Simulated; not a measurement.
Input file:

```
crystal:
  lattice:
    - [-1.4757173909, -2.5560174986, 4.8140044024]
    - [1.4757173909, -2.5560174986, 0.0]
    - [9.1494478236, 4.6008314976, 4.8140044024]
  atoms:
    - { symbol: Ti, position: [0.8817785636, 0.5016884567, 0.2871113076] }
    - { symbol: Ti, position: [0.0817785636, 0.9416884567, 0.0871113076] }
    - { symbol: Ti, position: [0.6817785636, 0.0616884567, 0.4871113076] }
    - { symbol: Ti, position: [0.4817785636, 0.6216884567, 0.6871113076] }
    - { symbol: Ti, position: [0.2817785636, 0.1816884567, 0.8871113076] }
    - { symbol: Ti, position: [0.3182214364, 0.7783115433, 0.3128886924] }
    - { symbol: Ti, position: [0.5182214364, 0.2183115433, 0.1128886924] }
    - { symbol: Ti, position: [0.1182214364, 0.3383115433, 0.5128886924] }
    - { symbol: Ti, position: [0.9182214364, -0.1016884567, 0.7128886924] }
    - { symbol: Ti, position: [0.7182214364, 0.4583115433, 0.9128886924] }
    - { symbol: O, position: [0.6, 0.14, 0.3] }
    - { symbol: O, position: [0.8, 0.58, 0.1] }
    - { symbol: O, position: [0.4, 0.7, 0.5] }
    - { symbol: O, position: [0.2, 0.26, 0.7] }
    - { symbol: O, position: [0.0, 0.82, 0.9] }
basis:
  ecutwfc: 500
kpoints:
  mp_grid: { grid: [9, 16, 4] }
hamiltonian:
  xc: r2scan
scf:
  occupations: { method: gaussian, width: 0.15 }
output:
  forces: true
  stress: true
  eigenvalues: true
  write_density: true
  write_potential: true
  elf: true
  volumetric_format: npy
```

Run with:

```sh
dft run input.yaml --threads 2 --pin off --max-ram 5120MiB --backend cpu --events-out ev --progress --plain --runs-dir out
```

Below, planes, directions and counts refer to the conventional cell (a = 2.95 Å, b = 5.65 Å, c = 11.32 Å, α = 86.56°, β = 87.01°, γ = 74.85°).

Space group P-1; not relaxed (largest force 1.3 eV/Å); computed without spin polarisation.

All numbers below come from DFT r2SCAN, scalar-relativistic, plane waves, PAW.

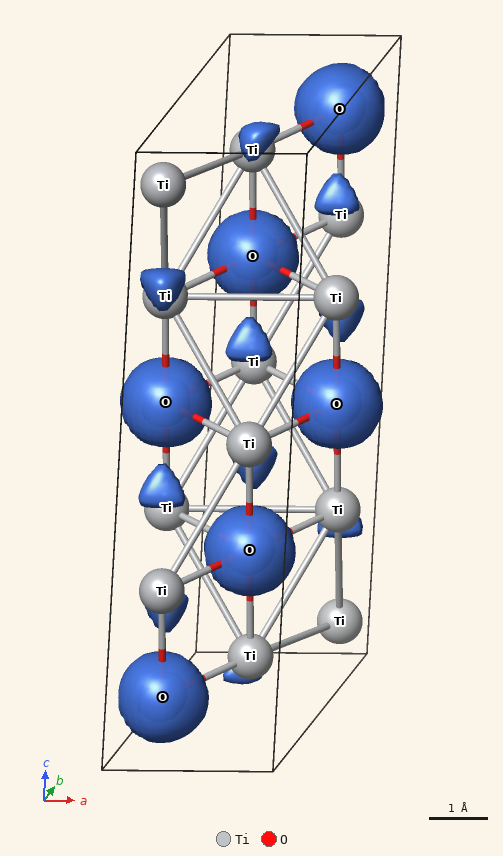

Ti₂O. Isosurface of the electron localisation function at 0.75 (blue), seen at an oblique angle. Core shells and regions of very low density are left out. Sticks mark near contacts.

Question: Identify the bonds, lone pairs and shells in this picture.

Answer: The surface consists of five regions wrapped around O (the valence shell of each) and ten pockets between the atoms, centred on no nucleus (multi-centre or interstitial), counted in one cell of 15 atoms. Any copies at cell faces, edges or corners count once. Along the contacts the grid gives the following. Ti–O (2.14 Å): the ELF peaks at about 0.80 in the valence shell of O, 0.6 Å from its nucleus, and is about 0.10 at the midpoint: no localised pair shows between them. Ti–Ti (2.71 Å): the ELF is about 0.20 at the midpoint; no localised pair shows between them.

Question: Does the calculation give a band gap?

Answer: It has no gap at the Fermi level in this calculation; for some compounds with open d or f shells that is a failure of the functional, or of the magnetic order tried, and not a property.

Timing: the r2SCAN single point behind this (15 atoms in its input) needed 5.7 min of wall time on 2 threads of virtual AMD Turin (Zen 5), with a peak memory of 3.7 GiB. The host was shared with other jobs. The program was a development build.
